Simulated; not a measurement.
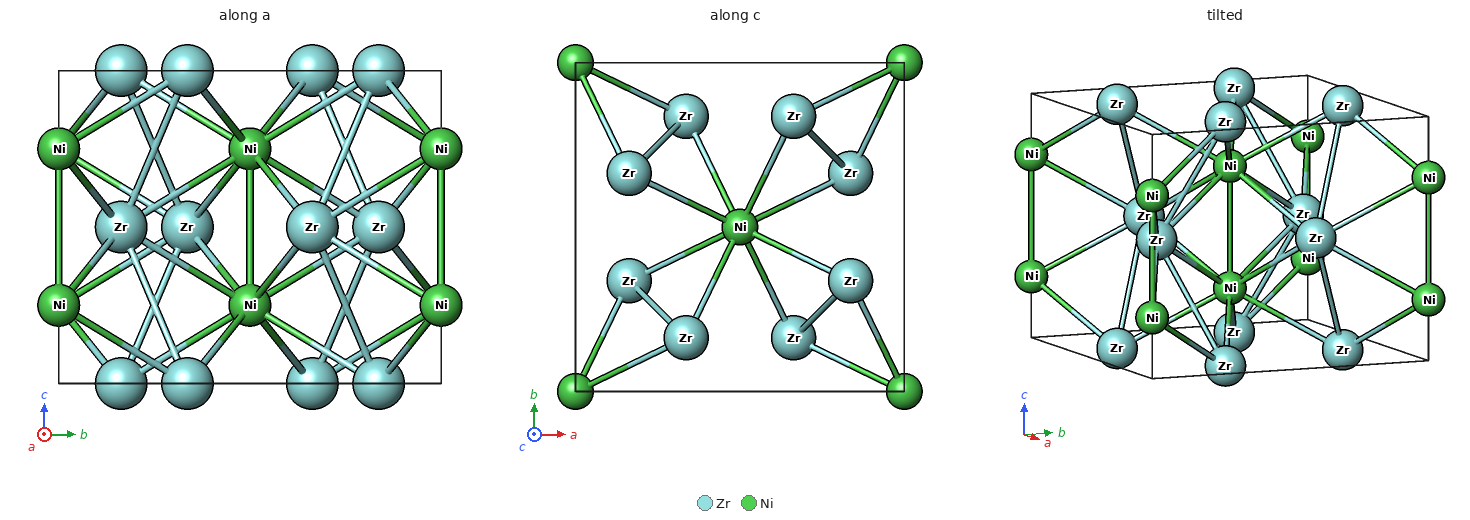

We look at a ball-and-stick model of the crystal along the a axis, along the c axis and slightly off an axis. The box is the conventional unit cell; atoms on or close to its faces, edges and corners are drawn wherever they repeat.

The cell is given by a = 6.357 Å, b = 6.357 Å, c = 5.203 Å, α = 90.00°, β = 90.00°, γ = 90.00°.

What is the chemical formula?

Zr₂Ni. The cell holds 8 Zr, 4 Ni, counting shared atoms by their share.

Lattice type?

Body-centred tetragonal.

Identify the space group.

I4/mcm (No. 140), with Zr on 8h and Ni on 4a.

What is the topology of the bonding, in broad terms?

The bonds build a three-dimensional framework.

Its origin is a structure based on an entry of the Crystallography Open Database. It was relaxed with DFT PBEsol, scalar-relativistic, plane waves, PAW under a constraint or pressure on the cell, so some stress remains.

The PBEsol cell relaxation behind this (12 atoms in its input) took 6.7 min (wall time) on one thread of Arm Neoverse V2, with a peak memory of 1 GiB. The host was shared, so the time is rough. The program was a development build.
